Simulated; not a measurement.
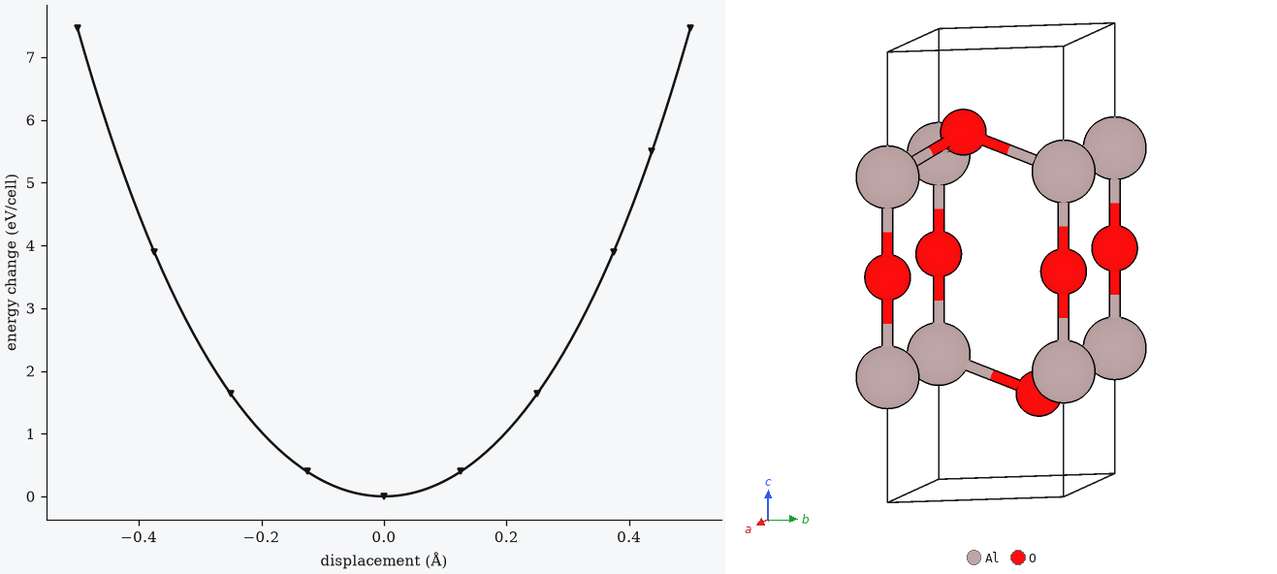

The picture above shows the energy change against displacement for Al₂O₃, space group P-3m1 (No. 164). The cell is drawn beside the plot.

The given structure:
```yaml
crystal:
  lattice:
    - [3.01748, 0.00000, 0.00000]
    - [-1.50874, 2.61322, 0.00000]
    - [0.00000, 0.00000, 7.57464]
  atoms:
    - { symbol: Al, position: [0.00000, 0.00000, 0.27795] }
    - { symbol: Al, position: [0.00000, 0.00000, 0.72205] }
    - { symbol: O, position: [0.33333, 0.66667, 0.19945] }
    - { symbol: O, position: [0.66667, 0.33333, 0.80055] }
    - { symbol: O, position: [0.00000, 0.00000, 0.50000] }
```

Calculation: all atoms of one element of a crystal moved along a line, all else fixed, by plane-wave density functional theory with PAW datasets, free energies less that of the undisturbed cell, pressure positive in compression; scalar-relativistic. Level: PBE with D3(BJ), no spin polarisation.

wave cutoff 420 eV; k mesh 12×12×4; occupations Gaussian; smearing width 0.05 eV; k shift (0, 0, 0) (mesh steps); start as given; moved element O; direction (0, −0.6077, 0.7941) (Cartesian unit vector).

The points at displacement −0.375, −0.125, 0.25 and 0.5 follow from computed ones by symmetry.

From this curve and the settings, what does the calculation give for the force along the direction (sum over moved atoms), pressure and gap on the k mesh at the same points?

The force along the direction (sum over moved atoms) falls from 34.5 eV/Å at displacement −0.5000 Å to −34.5 eV/Å at 0.5000 Å, and changes sign near 0.00 Å. The pressure goes from 36.7 GPa at displacement −0.5000 Å to 36.7 GPa at 0.5000 Å, not monotonically, with a low of −2.9 GPa at 0.0000 Å, and changes sign near −0.14 Å and 0.14 Å. The gap on the k mesh stays open and runs from 1.103 eV at displacement −0.5000 Å to 1.103 eV at 0.5000 Å, with its largest value, 2.300 eV, at 0.0000 Å.

| displacement (Å) | force along the direction (sum over moved atoms) (eV/Å) | pressure (GPa) | gap on the k mesh (eV) |
| --- | --- | --- | --- |
| −0.5000 | 34.5 | 36.7 | 1.103 |
| −0.3750 | 22.9 | 18.3 | 1.869 |
| −0.2500 | 13.7 | 6.2 | 2.070 |
| −0.1250 | 6.4 | −0.7 | 2.229 |
| 0.0000 | 0.0 | −2.9 | 2.300 |
| 0.1250 | −6.4 | −0.7 | 2.229 |
| 0.2500 | −13.7 | 6.2 | 2.070 |
| 0.3750 | −22.9 | 18.3 | 1.869 |
| 0.4375 | −28.4 | 26.6 | 1.589 |
| 0.5000 | −34.5 | 36.7 | 1.103 |

Limits of the calculation: reference crystal is not relaxed.

Timing: 6 of the runs behind this (PBE+D3(BJ) single point; inputs of 5 atoms) took 2.9 to 15 s of wall time each (median 12 s), on one thread (processor not recorded). The program was a development build.
